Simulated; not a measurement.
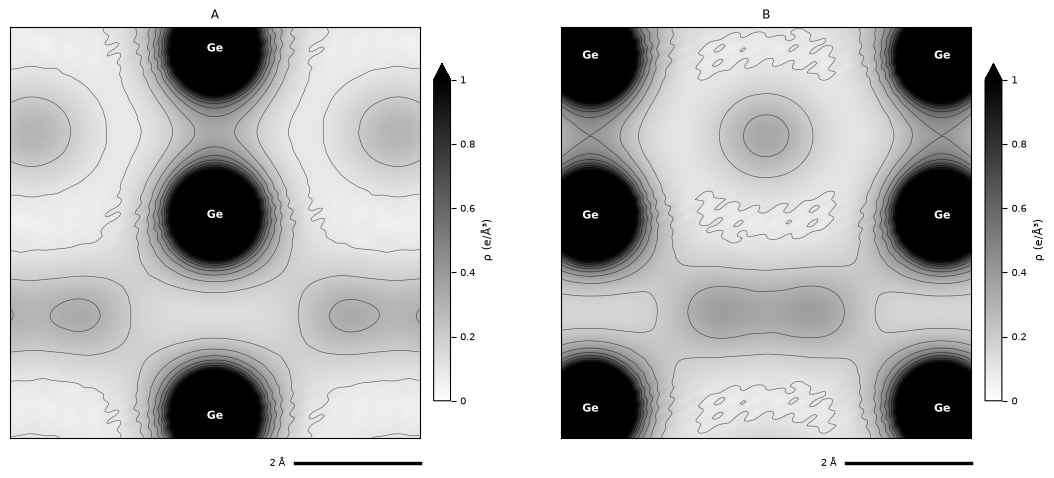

Ge. The valence pseudo-density of two cells that differ in size, on the (101̄) plane of each (indices in the axes of the calculation cell), at one length scale and on one colour scale: A has 20.6 Å³ an atom and B 18.3.

Space group Fmmm; a cell that goes back to a database of computed crystals (as listed there, or changed since), not necessarily the ambient phase.

Level of theory: Kohn-Sham DFT of a periodic cell, LDA, built-in PAW.

What does the compression do to the bonding and the properties?

Answer. From the larger cell to the smaller, the shortest Ge–Ge contact goes from 2.67 to 2.56 Å, and the density at its midpoint from 0.34 to 0.4 e/Å³; the pressure goes from −8 to −1.0 GPa.

Timing: of two timed runs behind this (LDA single point; inputs of 4 atoms), the shorter needed 10 s of wall time and the longer 12 s, on 2 threads of Arm Neoverse N1. The hosts were shared with other jobs. The program was a development build.
